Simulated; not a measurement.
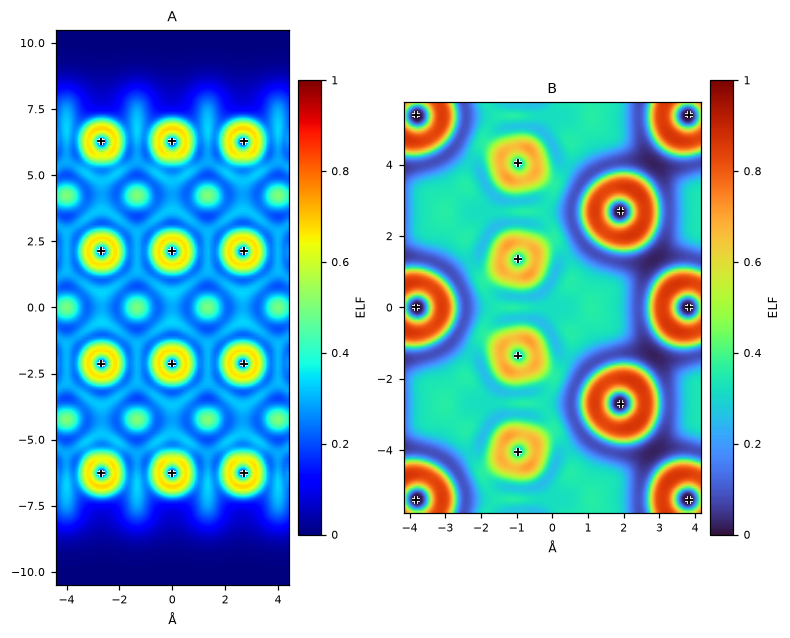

The ELF of 2 systems, each on a plane through atoms (crosses mark nuclei in the plane).

All numbers below come from DFT PBEsol, scalar-relativistic, plane waves, PAW.

System 1: Ru (slab), the (110) plane of the calculation cell, a cut from vacuum to vacuum. Computed without spin polarisation.

System 2: SrIr₂, the (110) plane of the conventional cell. Space group Fd-3m; computed without spin polarisation.

```xyz
24
Lattice="7.6396 0.0000 0.0000 0.0000 7.6396 0.0000 0.0000 0.0000 7.6396" Properties=species:S:1:pos:R:3 pbc="T T T"
Sr    3.8198    0.0000    0.0000
Sr    0.0000    3.8198    0.0000
Sr    0.0000    0.0000    3.8198
Sr    3.8198    3.8198    3.8198
Sr    5.7297    1.9099    1.9099
Sr    1.9099    5.7297    1.9099
Sr    1.9099    1.9099    5.7297
Sr    5.7297    5.7297    5.7297
Ir    0.9550    0.9550    0.9550
Ir    4.7748    4.7748    0.9550
Ir    4.7748    0.9550    4.7748
Ir    0.9550    4.7748    4.7748
Ir    0.9550    2.8649    2.8649
Ir    4.7748    6.6847    2.8649
Ir    4.7748    2.8649    6.6847
Ir    0.9550    6.6847    6.6847
Ir    2.8649    2.8649    0.9550
Ir    6.6847    6.6847    0.9550
Ir    6.6847    2.8649    4.7748
Ir    2.8649    6.6847    4.7748
Ir    2.8649    0.9550    2.8649
Ir    6.6847    4.7748    2.8649
Ir    6.6847    0.9550    6.6847
Ir    2.8649    4.7748    6.6847
```

### Match each panel to its system.

Panel A is system 1, Ru: the plane holds Ru. Ru–Ru (2.71 Å): the ELF is about 0.30 at the midpoint. Panel B is system 2, SrIr₂: the plane holds Sr and Ir. Ir–Ir (2.70 Å): the ELF is about 0.35 at the midpoint.

Wall times: PBEsol cell relaxation (6 atoms), 21 s on 8 threads of Arm Neoverse V2; PBEsol relaxation (7 atoms), 27 s on 8 threads of Arm Neoverse V1. Launch command of the longer: `dft run input.yaml --threads 8 --pin off --max-ram 20480MiB --backend cpu --events-out ev --progress --plain --runs-dir out`. This isn't a like-for-like benchmark. The hosts were shared, and the program was a development build.
